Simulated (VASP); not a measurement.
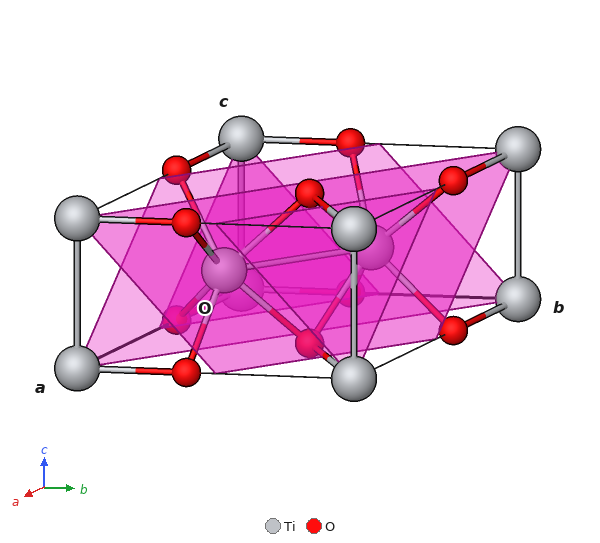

Crystal: TiO, a cell listed in the Materials Project, as set up for an electronic-structure calculation. Every member of one family of equally spaced planes, hx + ky + lz = a whole number, that cuts the unit cell is shaded (one member passes through the origin O, touching the cell only at an edge or corner). Symmetry computed with spglib at a tolerance of 0.002 Å; standard conventional cell.

a = 4.989 Å, b = 4.989 Å, c = 2.873 Å, α = 90.00°, β = 90.00°, γ = 120.00°.

What are the Miller indices?

(2 2 1), in four indices (2 2 −4 1); the opposite sign names the same planes. The member next to the origin meets the axes a at 1/2, b at 1/2, c at 1.

What is the spacing?

d = 1.144 Å.

Which atoms of the cell lie in these planes (within 0.03 Å)?

1 of the 3 Ti.

The space group is No. 189, P-62m. How many reflections hkl are equivalent to this one (itself included), and does it occur?

12 reflections are equivalent in the Laue class 6/mmm. The space group allows the reflection.

Time and hardware: the PBE single point behind this (6 atoms in its input) needed 84 s of wall time on one MPI rank of Intel Xeon Platinum 8488C (Sapphire Rapids). Launch command: `mpirun -np 1 vasp_std > vasp.out`. The host was shared with other jobs, which can slow a run.
